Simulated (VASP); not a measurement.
## MoSi2: geometry relaxation (part 3 of 4)

MoSi2 (P6₂22, 9 atoms in the cell); Kohn-Sham DFT of a periodic cell, PBE, VASP PAW PBE potentials, recommended, no spin polarisation (VASP 6.6.1); cutoff 600 eV, 5×5×3 k-mesh, fermi-dirac of 0.05 eV. The structure derives from a Materials Project entry.

Geometry of the input (Å; fractional positions):
```
4.5855  0.0000  0.0000
-2.2927  3.9711  0.0000
0.0000  0.0000  6.5798
Mo 0.5000  0.5000  0.8333
Mo -0.0000  0.5000  0.1667
Mo 0.5000  0.0000  0.5000
Si 0.1639  0.3277  0.5000
Si 0.6723  0.8361  0.1667
Si 0.8361  0.1639  0.8333
Si 0.8361  0.6723  0.5000
Si 0.3277  0.1639  0.1667
Si 0.1639  0.8361  0.8333
```

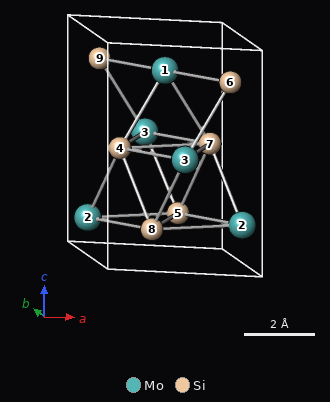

**Figure 1.** The structure as given in the input (ball-and-stick view of the cell of the calculation, seen slightly off an axis; atoms are numbered from 1 in the order of the input).

**Parts of OUTCAR, continued**
```
 -----------------------------------------------------------------------------------
      1.15300      1.99705      5.51202         0.000000     -0.000000      0.000000
     -1.15300      1.99705      1.10240         0.000000     -0.000000      0.000000
      2.30600     -0.00000      3.30721         0.000000     -0.000000     -0.000000
     -0.00000      1.30928      3.30721        -0.000000      0.013631     -0.000000
      1.17213      3.33947      1.10240        -0.011805     -0.006816      0.000000
      3.47813      0.65464      5.51202        -0.011805      0.006816     -0.000000
      2.30600      2.68483      3.30721         0.000000     -0.013631      0.000000
      1.13387      0.65464      1.10240         0.011805      0.006816     -0.000000
     -1.17213      3.33947      5.51202         0.011805     -0.006816      0.000000
 -----------------------------------------------------------------------------------
    total drift:                               -0.000000      0.000000      0.000001

  FREE ENERGIE OF THE ION-ELECTRON SYSTEM (eV)
  ---------------------------------------------------
  free  energy   TOTEN  =       -69.5480788054 eV

  energy  without entropy=      -69.5477975145  energy(sigma->0) =      -69.54793816

[... ionic steps 4 to 13 ...]

--------------------------------------- Ionic step       14  -------------------------------------------

 number of electron      65.9999993 magnetization

------------------------ aborting loop because EDIFF is reached ----------------------------------------

  FORCE on cell =-STRESS in cart. coord.  units (eV):
  Direction    XX          YY          ZZ          XY          YZ          ZX
  --------------------------------------------------------------------------------------
  -------------------------------------------------------------------------------------
  Total       -0.0057359     -0.0057359     -0.0029609      0.0000000     -0.0000000      0.0000000
  in kB       -0.0754109     -0.0754109     -0.0389279      0.0000000     -0.0000000      0.0000000
  external PRESSURE =      -0.0632499 kB  Pullay stress =       0.0000000 kB

 VOLUME and BASIS-vectors are now :
 -----------------------------------------------------------------------------
  energy-cutoff  :      600.00
  volume of cell :      121.86
      direct lattice vectors                 reciprocal lattice vectors
     4.615109113 -0.000000000  0.000000000     0.216679601  0.125100026  0.000000000
    -2.307554556  3.996801733 -0.000000000     0.000000000  0.250200052 -0.000000000
    -0.000000000  0.000000000  6.606671459    -0.000000000 -0.000000000  0.151362151

 POSITION                                       TOTAL-FORCE (eV/Angst)
 -----------------------------------------------------------------------------------
      1.15378      1.99840      5.50556        -0.000000     -0.000000      0.000000
     -1.15378      1.99840      1.10111        -0.000000     -0.000000     -0.000000
      2.30755     -0.00000      3.30334        -0.000000     -0.000000     -0.000000
     -0.00000      1.31082      3.30334        -0.000000      0.001286      0.000000
      1.17235      3.34139      1.10111        -0.001113     -0.000643     -0.000000
      3.47991      0.65541      5.50556        -0.001113      0.000643     -0.000000
      2.30755      2.68598      3.30334         0.000000     -0.001286     -0.000000
      1.13520      0.65541      1.10111         0.001113      0.000643      0.000000
     -1.17235      3.34139      5.50556         0.001113     -0.000643      0.000000
 -----------------------------------------------------------------------------------
    total drift:                               -0.000000      0.000000      0.000001

  FREE ENERGIE OF THE ION-ELECTRON SYSTEM (eV)
  ---------------------------------------------------
  free  energy   TOTEN  =       -69.5483468093 eV

  energy  without entropy=      -69.5480603955  energy(sigma->0) =      -69.54820360

--------------------------------------- Ionic step       15  -------------------------------------------

 number of electron      65.9999993 magnetization

------------------------ aborting loop because EDIFF is reached ----------------------------------------

  FORCE on cell =-STRESS in cart. coord.  units (eV):
  Direction    XX          YY          ZZ          XY          YZ          ZX
  --------------------------------------------------------------------------------------
  -------------------------------------------------------------------------------------
  Total       -0.0044658     -0.0044658     -0.0017375      0.0000000      0.0000000      0.0000000
  in kB       -0.0587142     -0.0587142     -0.0228434      0.0000000      0.0000000      0.0000000
  external PRESSURE =      -0.0467573 kB  Pullay stress =       0.0000000 kB

 VOLUME and BASIS-vectors are now :
 -----------------------------------------------------------------------------
  energy-cutoff  :      600.00
  volume of cell :      121.86
      direct lattice vectors                 reciprocal lattice vectors
     4.615087025 -0.000000000  0.000000000     0.216680638  0.125100625  0.000000000
    -2.307543513  3.996782604 -0.000000000     0.000000000  0.250201249 -0.000000000
    -0.000000000  0.000000000  6.606645616    -0.000000000 -0.000000000  0.151362743

 POSITION                                       TOTAL-FORCE (eV/Angst)
 -----------------------------------------------------------------------------------
      1.15377      1.99839      5.50554        -0.000000      0.000000      0.000000
     -1.15377      1.99839      1.10111        -0.000000      0.000000      0.000000
      2.30754     -0.00000      3.30332        -0.000000      0.000000     -0.000000
     -0.00000      1.31081      3.30332        -0.000000      0.001320      0.000000
      1.17235      3.34138      1.10111        -0.001143     -0.000660     -0.000000
      3.47989      0.65541      5.50554        -0.001143      0.000660     -0.000000
      2.30754      2.68597      3.30332         0.000000     -0.001320     -0.000000
      1.13520      0.65541      1.10111         0.001143      0.000660      0.000000
     -1.17235      3.34138      5.50554         0.001143     -0.000660      0.000000
 -----------------------------------------------------------------------------------
    total drift:                               -0.000000      0.000000      0.000001

  FREE ENERGIE OF THE ION-ELECTRON SYSTEM (eV)
  ---------------------------------------------------
  free  energy   TOTEN  =       -69.5483469027 eV

  energy  without entropy=      -69.5480604326  energy(sigma->0) =      -69.54820367

--------------------------------------- Ionic step       16  -------------------------------------------

 number of electron      65.9999993 magnetization

 Free energy of the ion-electron system (eV)
  ---------------------------------------------------
  ext. energy  EPLUGINS =         0.00000000
  ---------------------------------------------------
  free energy    TOTEN  =       -69.54834731 eV

  energy without entropy =      -69.54806105  energy(sigma->0) =      -69.54820418

 E-fermi :  12.6045     XC(G=0): -12.3794     alpha+bet :-19.5007

 val. band max:       12.3171010883   @ k =   0.0000   0.0000   0.3333
 cond. band min:      12.9179245648   @ k =   0.4000  -0.0000   0.0000
 fundamental gap:      0.6008234764
 Fermi energy:        12.6044516485

 k-point     1 :       0.0000    0.0000    0.0000
  band No.  band energies     occupation
      1     -48.5073      2.00000
      2     -48.4791      2.00000
      3     -48.4791      2.00000
      4     -22.7375      2.00000
      5     -22.7337      2.00000
      6     -22.7337      2.00000
      7     -22.7275      2.00000
      8     -22.7275      2.00000
      9     -22.6458      2.00000
     10     -22.5890      2.00000
     11     -22.5890      2.00000
     12     -22.5723      2.00000
     13      -1.2746      2.00000
     14       1.7824      2.00000
     15       1.7824      2.00000
     16       5.4592      2.00000
     17       6.1591      2.00000
     18       6.1591      2.00000
     19       6.5570      2.00000
     20       6.5570      2.00000
     21       7.4337      2.00000
     22       7.7957      2.00000
     23       7.7957      2.00000
     24       8.1136      2.00000
     25       9.0436      2.00000
     26       9.0436      2.00000
     27       9.4674      2.00000
     28       9.4674      2.00000
     29       9.6601      2.00000
     30       9.6601      2.00000
     31       9.9202      2.00000
     32      10.5588      2.00000
     33      11.8599      2.00000
     34      14.5904      0.00000
     35      14.9399      0.00000
     36      14.9399      0.00000
     37      15.0067      0.00000
     38      15.1123      0.00000
     39      15.4040      0.00000

 k-point     2 :       0.2000    0.0000    0.0000
  band No.  band energies     occupation
      1     -48.5048      2.00000
      2     -48.4814      2.00000
      3     -48.4791      2.00000
      4     -22.7675      2.00000
      5     -22.7493      2.00000
      6     -22.7312      2.00000
      7     -22.7218      2.00000
      8     -22.7046      2.00000
      9     -22.6427      2.00000
     10     -22.5974      2.00000
     11     -22.5929      2.00000
     12     -22.5594      2.00000
     13      -0.8827      2.00000
     14       2.0153      2.00000
     15       2.0922      2.00000
     16       4.0070      2.00000
     17       4.9737      2.00000
     18       5.8807      2.00000
     19       6.2724      2.00000
     20       7.3141      2.00000
     21       7.9219      2.00000
     22       7.9581      2.00000
     23       8.3674      2.00000
     24       8.6093      2.00000
     25       8.9218      2.00000
     26       9.3267      2.00000
     27       9.5206      2.00000
     28       9.6430      2.00000
     29       9.6858      2.00000
     30       9.7841      2.00000
     31      10.0825      2.00000
     32      10.1987      2.00000
     33      11.6460      2.00000
     34      13.6238      0.00000
     35      13.9187      0.00000
     36      14.1312      0.00000
     37      14.2515      0.00000
     38      14.4612      0.00000
     39      14.9376      0.00000

 k-point     3 :       0.4000   -0.0000    0.0000
  band No.  band energies     occupation
      1     -48.4992      2.00000
      2     -48.4868      2.00000
      3     -48.4791      2.00000
      4     -22.7860      2.00000
      5     -22.7642      2.00000
      6     -22.7352      2.00000
      7     -22.7206      2.00000
      8     -22.6925      2.00000
      9     -22.6414      2.00000
     10     -22.6021      2.00000
     11     -22.5962      2.00000
     12     -22.5458      2.00000
     13       0.1814      2.00000
     14       1.7935      2.00000
     15       2.8333      2.00000
     16       2.9936      2.00000
     17       4.0081      2.00000
     18       5.0930      2.00000
     19       6.3815      2.00000
     20       6.9951      2.00000
     21       7.6832      2.00000
     22       7.7992      2.00000
     23       8.0549      2.00000
     24       8.2722      2.00000
     25       8.9938      2.00000
     26       9.3961      2.00000
     27       9.5882      2.00000
     28       9.7127      2.00000
     29      10.2666      2.00000
     30      10.5777      2.00000
     31      11.0738      2.00000
     32      11.3201      2.00000
     33      11.5702      2.00000
     34      12.9179      0.00378
     35      13.5167      0.00000
     36      13.6636      0.00000
     37      13.6949      0.00000
     38      14.0098      0.00000
     39      14.8932      0.00000

 k-point     4 :       0.2000    0.2000    0.0000
  band No.  band energies     occupation
      1     -48.5006      2.00000
      2     -48.4854      2.00000
      3     -48.4791      2.00000
      4     -22.7831      2.00000
      5     -22.7576      2.00000
      6     -22.7362      2.00000
      7     -22.7272      2.00000
      8     -22.6874      2.00000
      9     -22.6460      2.00000
     10     -22.6004      2.00000
     11     -22.5947      2.00000
     12     -22.5482      2.00000
     13      -0.1505      2.00000
     14       2.2880      2.00000
     15       2.4131      2.00000
     16       3.1831      2.00000
     17       4.0550      2.00000
     18       5.4007      2.00000
     19       6.2146      2.00000
     20       6.8771      2.00000
     21       7.1550      2.00000
     22       7.5461      2.00000
     23       9.0019      2.00000
     24       9.1116      2.00000
     25       9.2096      2.00000
     26       9.2953      2.00000
     27       9.5692      2.00000
     28       9.6779      2.00000
     29       9.8589      2.00000
     30      10.4689      2.00000
     31      10.7593      2.00000
     32      11.1027      2.00000
     33      11.3923      2.00000
     34      13.0464      0.00029
     35      13.6268      0.00000
     36      13.6660      0.00000
     37      13.8781      0.00000
     38      14.2362      0.00000
     39      14.7977      0.00000

 k-point     5 :       0.4000    0.2000    0.0000
  band No.  band energies     occupation
      1     -48.4958      2.00000
      2     -48.4900      2.00000
      3     -48.4791      2.00000
      4     -22.7893      2.00000
      5     -22.7603      2.00000
      6     -22.7419      2.00000
      7     -22.7299      2.00000
      8     -22.6787      2.00000
      9     -22.6534      2.00000
     10     -22.5989      2.00000
     11     -22.5946      2.00000
     12     -22.5422      2.00000
     13       0.8535      2.00000
     14       1.5141      2.00000
     15       2.4169      2.00000
     16       3.5994      2.00000
     17       3.8220      2.00000
     18       5.0975      2.00000
     19       5.4802      2.00000
     20       6.4377      2.00000
     21       6.6119      2.00000
     22       7.7892      2.00000
     23       9.0261      2.00000
     24       9.2211      2.00000
     25       9.2886      2.00000
     26       9.4055      2.00000
     27       9.7650      2.00000
     28       9.7681      2.00000
     29      10.1214      2.00000
     30      10.2287      2.00000
     31      11.3570      2.00000
     32      11.6569      2.00000
     33      11.8465      2.00000
     34      13.2357      0.00001
     35      13.3066      0.00000
     36      13.7506      0.00000
     37      13.8809      0.00000
     38      14.2326      0.00000
     39      14.9328      0.00000

 [... the levels of 4 k-points are left out ...]

 k-point    10 :       0.4000    0.2000    0.3333
  band No.  band energies     occupation
      1     -48.4971      2.00000
      2     -48.4875      2.00000
      3     -48.4803      2.00000
      4     -22.7815      2.00000
      5     -22.7734      2.00000
      6     -22.7519      2.00000
      7     -22.7142      2.00000
      8     -22.6751      2.00000
      9     -22.6589      2.00000
     10     -22.6140      2.00000
     11     -22.5639      2.00000
     12     -22.5563      2.00000
     13       1.1519      2.00000
     14       1.7667      2.00000
     15       2.0460      2.00000
     16       2.8003      2.00000
     17       3.8813      2.00000
     18       4.8677      2.00000
     19       5.9460      2.00000
     20       6.4966      2.00000
     21       7.4353      2.00000
     22       8.2707      2.00000
     23       8.6498      2.00000
     24       8.8379      2.00000
     25       9.1407      2.00000
     26       9.4192      2.00000
     27       9.4581      2.00000
     28       9.5700      2.00000
     29      10.1581      2.00000
     30      10.7092      2.00000
     31      11.1279      2.00000
     32      11.4287      2.00000
     33      12.1599      1.99973
     34      13.1682      0.00003
     35      13.4480      0.00000
     36      14.1668      0.00000
     37      14.2612      0.00000
     38      14.3475      0.00000
     39      14.8045      0.00000

------------------------ aborting loop because EDIFF is reached ----------------------------------------

  FORCE on cell =-STRESS in cart. coord.  units (eV):
  Direction    XX          YY          ZZ          XY          YZ          ZX
  --------------------------------------------------------------------------------------
  -------------------------------------------------------------------------------------
  Total       -0.0019476     -0.0019476      0.0033604      0.0000000     -0.0000000      0.0000000
  in kB       -0.0256058     -0.0256058      0.0441810      0.0000000     -0.0000000      0.0000000
  external PRESSURE =      -0.0023436 kB  Pullay stress =       0.0000000 kB

 VOLUME and BASIS-vectors are now :
 -----------------------------------------------------------------------------
  energy-cutoff  :      600.00
  volume of cell :      121.86
      direct lattice vectors                 reciprocal lattice vectors
     4.615064820 -0.000000000  0.000000000     0.216681680  0.125101226  0.000000000
    -2.307532410  3.996763374 -0.000000000     0.000000000  0.250202453 -0.000000000
    -0.000000000  0.000000000  6.606672569    -0.000000000 -0.000000000  0.151362125

 POSITION                                       TOTAL-FORCE (eV/Angst)
 -----------------------------------------------------------------------------------
      1.15377      1.99838      5.50556        -0.000000     -0.000000     -0.000000
     -1.15377      1.99838      1.10111        -0.000000      0.000000      0.000000
      2.30753     -0.00000      3.30334        -0.000000     -0.000000     -0.000000
     -0.00000      1.31086      3.30334        -0.000000      0.000358      0.000000
      1.17229      3.34133      1.10111        -0.000310     -0.000179     -0.000000
      3.47983      0.65543      5.50556        -0.000310      0.000179     -0.000000
      2.30753      2.68590      3.30334         0.000000     -0.000358     -0.000000
      1.13524      0.65543      1.10111         0.000310      0.000179      0.000000
     -1.17229      3.34133      5.50556         0.000310     -0.000179      0.000000
 -----------------------------------------------------------------------------------
    total drift:                               -0.000000      0.000000      0.000001

  FREE ENERGIE OF THE ION-ELECTRON SYSTEM (eV)
  ---------------------------------------------------
  free  energy   TOTEN  =       -69.5483473082 eV

  energy  without entropy=      -69.5480610537  energy(sigma->0) =      -69.54820418

 reached required accuracy - stopping structural energy minimisation
```

Run time: the PBE cell relaxation behind this (9 atoms in its input) took 9.6 min (wall time) on one MPI rank of Intel Xeon Platinum 8259CL (Skylake/Cascade Lake). The command was `mpirun -np 1 vasp_std > vasp.out`. The host was shared, so the time is rough.
